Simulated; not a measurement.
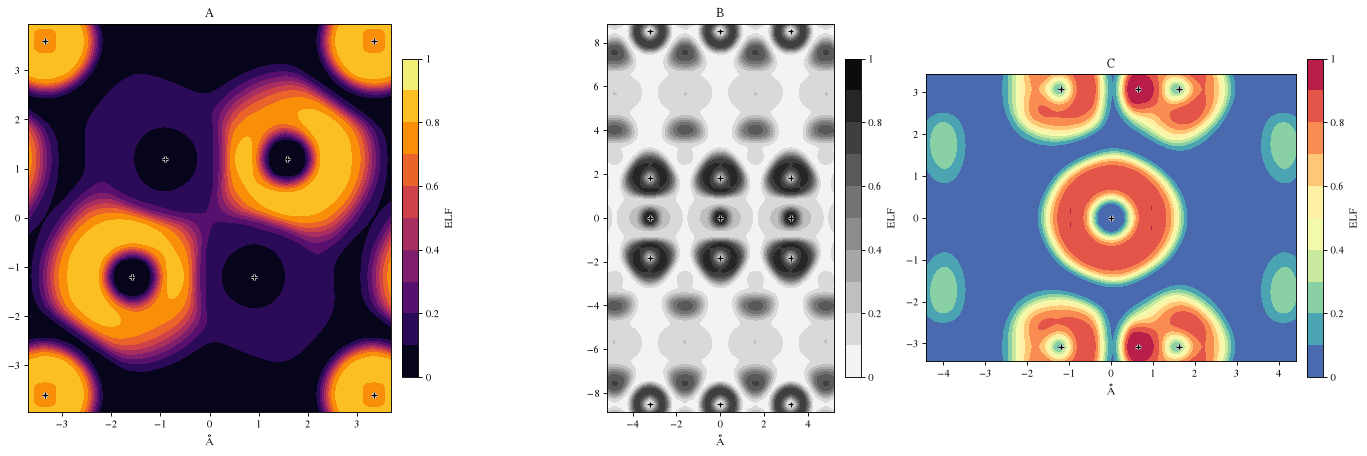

The ELF of 3 systems, each on a plane through atoms (crosses mark nuclei in the plane).

Method: DFT, HSE06, plane waves, PAW.

System 1: CaZn$_{2}$P$_{2}$, the (110) plane of the conventional cell. Space group P-3m1; started from the measured structure prototype, which need not be the ambient phase; changed on purpose from its base cell (epitaxial xy strain +3.5%); computed pressure about −2 GPa in this cell.

System 2: CsH$_{3}$O$_{2}$, the (11̄0) plane of the conventional cell. Space group Amm2; a cell that goes back to a database of computed crystals (as listed there, or changed since), not necessarily the ambient phase; started from the database structure prototype, which need not be the ambient phase.

System 3: ScCuO$_{2}$, the (100) plane of the conventional cell. Space group R-3m; started from the delafossite (3R) prototype, which need not be the ambient phase; computed without spin polarisation.

```
Cu Sc O
1.0
     3.21586    0.00000    0.00000
    -1.60793    2.78502    0.00000
     0.00000    0.00000   17.03061
Cu Sc O
3 3 6
Direct
  0.00000 0.00000 0.00000
  0.66667 0.33333 0.33333
  0.33333 0.66667 0.66667
  0.33333 0.66667 0.16667
  0.00000 0.00000 0.50000
  0.66667 0.33333 0.83333
  0.00000 0.00000 0.10696
  0.66667 0.33333 0.44029
  0.33333 0.66667 0.77363
  0.66667 0.33333 0.22637
  0.33333 0.66667 0.55971
  0.00000 0.00000 0.89304
```

Q: Which map belongs to which system?

A: Panel A is system 1, CaZn$_{2}$P$_{2}$: the plane holds Ca, Zn and P. Zn–P (2.49 Å): the ELF peaks at about 0.85 in the valence shell of P, 0.8 Å from its nucleus, and is about 0.55 at the midpoint. Panel B is system 3, ScCuO$_{2}$: the plane holds Cu, Sc and O. Cu–O (1.82 Å): the ELF peaks at about 0.85 in the valence shell of O, 0.6 Å from its nucleus, and is about 0.25 at the midpoint (no shared electron pair shows on this line). Panel C is system 2, CsH$_{3}$O$_{2}$: the plane holds Cs, H and O. O–H (0.97 Å): the ELF climbs to about 0.95 towards the hydrogen, as it does in any bond to H: a covalent bond by its length.

Timing: 3 timed runs behind this (HSE06 single point; inputs of 4 to 6 atoms) took 44 s to 1.9 min of wall time each, on 4 threads of Arm Neoverse V1. Launch command of the longest: `dft run input.yaml --threads 4 --pin off --max-ram 4608MiB --backend cpu --events-out ev --progress --plain --runs-dir out`. The hosts were shared, so the times are rough. The program was a development build.
